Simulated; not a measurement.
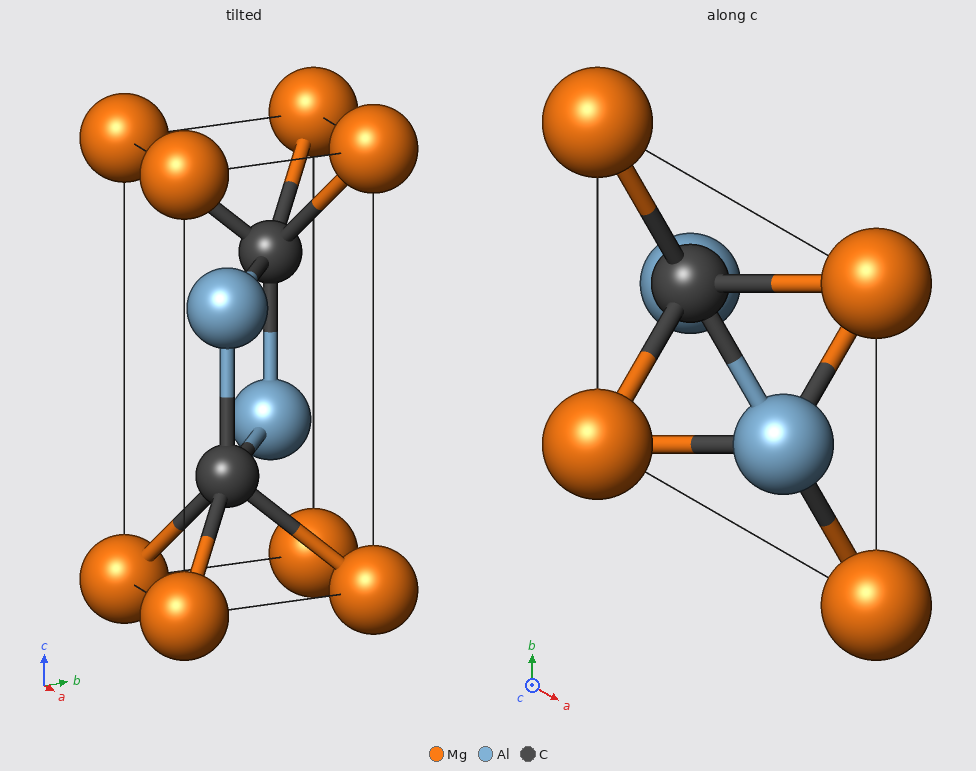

The crystal in a ball-and-stick representation, seen slightly off an axis and along the c axis. One conventional unit cell is framed, with atoms on its boundary repeated.

Cell constants: a = 3.392 Å, b = 3.392 Å, c = 5.817 Å, α = 90.00°, β = 90.00°, γ = 120.00°.

Counted as bonded: Al–C up to 2.54 Å, C–Mg up to 2.82 Å (cut-off distances).

Which compound is drawn?

Answer. MgAl₂C₂. The cell holds 1 Mg, 2 Al, 2 C, counting shared atoms by their share.

Which space group does it belong to?

Answer. P-3m1 (No. 164), with Mg on 1a, Al on 2d and C on 2d.

What is the name of this structure type?

Answer. CaAl₂Si₂ type.

How do the bonded atoms link up through the crystal?

Answer. The bonds build a three-dimensional framework.

The initial geometry was a measured structure from the Crystallography Open Database. The geometry comes from a coarse first relaxation with DFT PBE, scalar-relativistic, plane waves, PAW.

The PBE cell relaxation behind this (5 atoms in its input) took 7.8 s (wall time) on one thread of Arm Neoverse V2, with a peak memory of 0.32 GiB. The host was shared with other jobs. The program was a development build.
